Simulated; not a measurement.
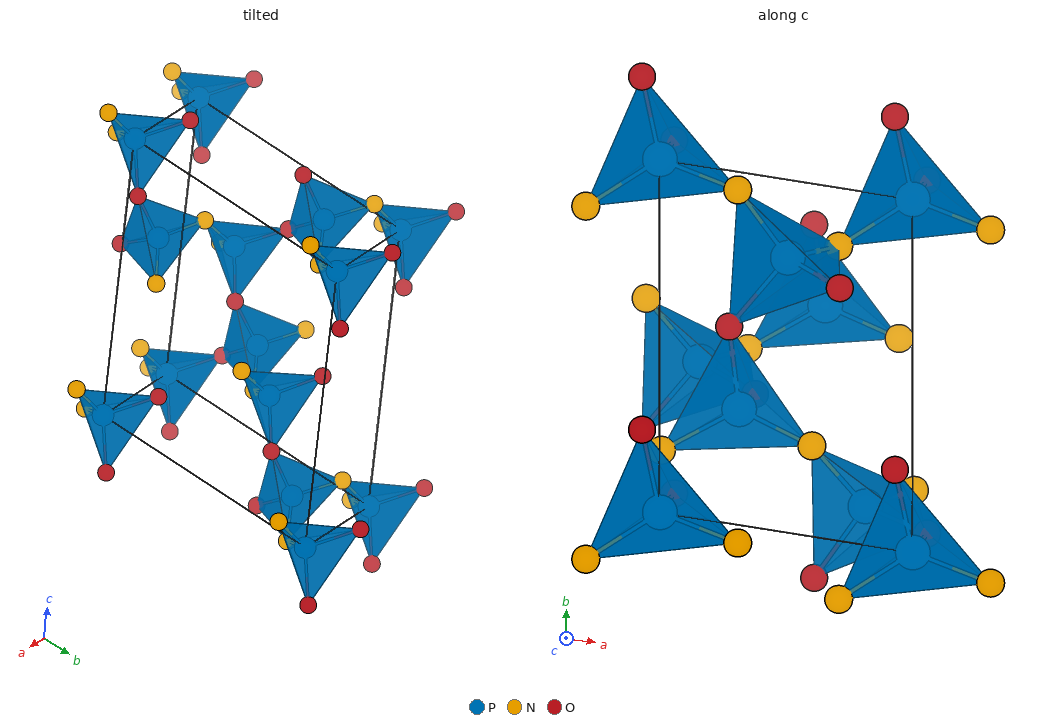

Crystal structure, polyhedral style, seen slightly off an axis and along the c axis. The frame is the unit cell; atoms at its boundary are shown with their periodic copies. Some atoms of the next cells are drawn as well.

The composition is PNO.

**Give the coordination environment of N.**

Two P in a bent arrangement.

**Give the coordination environment of O.**

Two P in a bent arrangement.

**In how many dimensions do the bonds extend?**

The bonds build a three-dimensional framework.

Its origin is a structure listed in the Materials Project. The cell is a frame of a molecular-dynamics run on it. It went into a calculation with the program.

At this level of theory the cell isn't at rest (force components up to 1.6 eV/Å), so its distances can differ from those at equilibrium, the more so the softer the solid.
